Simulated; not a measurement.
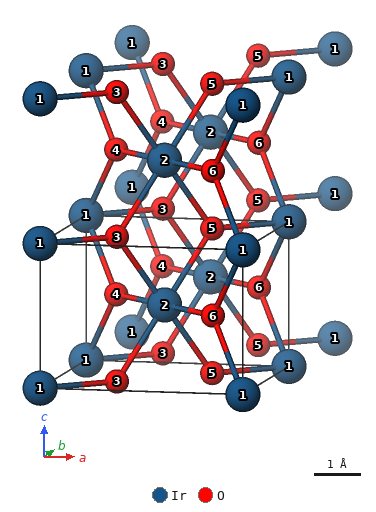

Solid IrO$_{2}$ (built on the IrO2-type type) (coarse preliminary run), before the relaxation. Style: ball-and-stick. Shown: the cell of the calculation, repeated 1 × 2 × 2 with one cell outlined, slightly off an axis.

Case: volume 11.048 Å^3/atom.

Level of theory: DFT PBE+U, scalar-relativistic, plane waves, PAW.

Input file:
```yaml
crystal:
  lattice:
    - [4.5521327014, 0.0, 0.0]
    - [0.0, 4.5521327014, 0.0]
    - [0.0, 0.0, 3.1989349386]
  atoms:
    - { symbol: Ir, position: [0.0, 0.0, 0.0], spin: 0.05 }
    - { symbol: Ir, position: [0.5, 0.5, 0.5], spin: 0.05 }
    - { symbol: O, position: [0.3083441615, 0.3083441615, 0.0] }
    - { symbol: O, position: [0.1916558385, 0.8083441615, 0.5] }
    - { symbol: O, position: [0.6916558385, 0.6916558385, 0.0] }
    - { symbol: O, position: [0.8083441615, 0.1916558385, 0.5] }
basis:
  ecutwfc: 420
  ecutrho_ratio: 4
kpoints:
  mp_grid: { grid: [4, 4, 6] }
hamiltonian:
  xc: pbe
  hubbard:
    sites:
      - { species: Ir, l: d, u_eff: 2.0, starting_ns: start.occupation_matrices }
    ns_hold: { iters: 6 }
scf:
  occupations: { method: gaussian, width: 0.05 }
  lower_state_search: "off"
output:
  forces: true
  stress: true
  eigenvalues: true
  populations: true
magnetization:
  spin_polarized: true
relax:
  f_tol: 0.04
  max_steps: 40
  cell: { stress_tol: 0.4, fix: [volume] }
```

Launched with:
```bash
dft run input.yaml --threads 4 --pin off --max-ram 7168MiB --backend cpu --events-out ev --progress --plain --runs-dir out
```

Predict the outcome.

Answer. The atoms keep their places relative to the cell (all moves are under 0.005 Å). The drawn cell changes at constant volume: a = b 4.552 → 4.565 Å (+0.3 %), c 3.199 → 3.180 Å (−0.6 %). The space group stays P4_2/mnm (No. 136). After 1 accepted move (2 points after the start) the energy has fallen by 2.3 meV per cell of the calculation. Largest force component: 0.03 eV/Å at the start, 0.03 eV/Å at the end. The pressure goes from −3.69 to −3.26 GPa. The SCF was repeated once at an unchanged geometry on a basis and grid sized afresh for the cell, which shifted the energy by 0.5 meV per cell of the calculation at most. The program noted that the starting moments weren't kept. The run may lie on a higher electronic state than the lowest, so the end point isn't shown to be the ground-state structure. The run took 13 s on 4 threads of Arm Neoverse V1, with other jobs on the host, peak memory 0.47 GiB.
